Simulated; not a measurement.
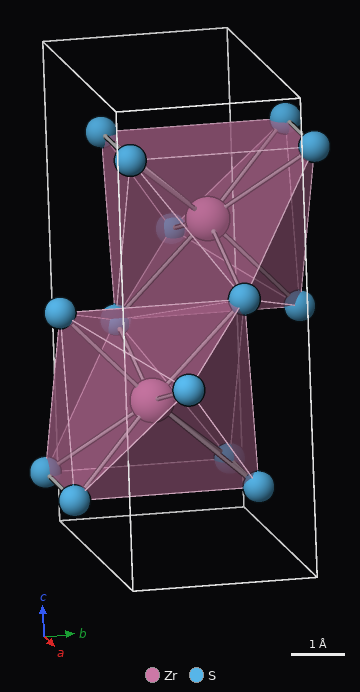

Reference structure: solid ZrS3 (set up in P2_1/m). Style: polyhedral. Shown: the cell of the calculation, slightly off an axis.

The calculation used DFT r2SCAN, scalar-relativistic, plane waves, PAW. Set-up: plane-wave cutoff 500 eV; k-point mesh 6 × 8 × 4; occupations gaussian; smearing width 0.02 eV; no spin polarisation.

Change: Every zirconium atom is replaced by hafnium, which gives HfS$_{3}$. Cell and atoms are relaxed again (to zero pressure within 0.1 GPa, forces under 0.01 eV/Å).

### Predict the response.

The volume per atom goes from 21.69 to 21.21 Å³. Cell: a 5.185 → 5.143 Å (−0.8 %), b 3.650 → 3.609 Å (−1.1 %), c 9.247 → 9.220 Å (−0.3 %). Volume −2.2 %. The space group stays P2_1/m (No. 11).

The changed structure in the same view:

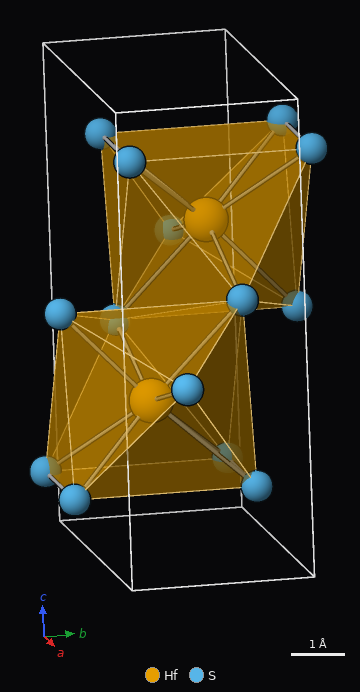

Limits of the set-up: without a dispersion correction the spacing of layers or molecules that only dispersion holds together is unreliable.

Of two of the runs behind this (r2SCAN cell relaxation; inputs of 8 atoms), the shorter took 2.5 min of wall time and the longer 4 min, on 2 threads of Arm Neoverse V2. The hosts were shared, and the program was a development build.
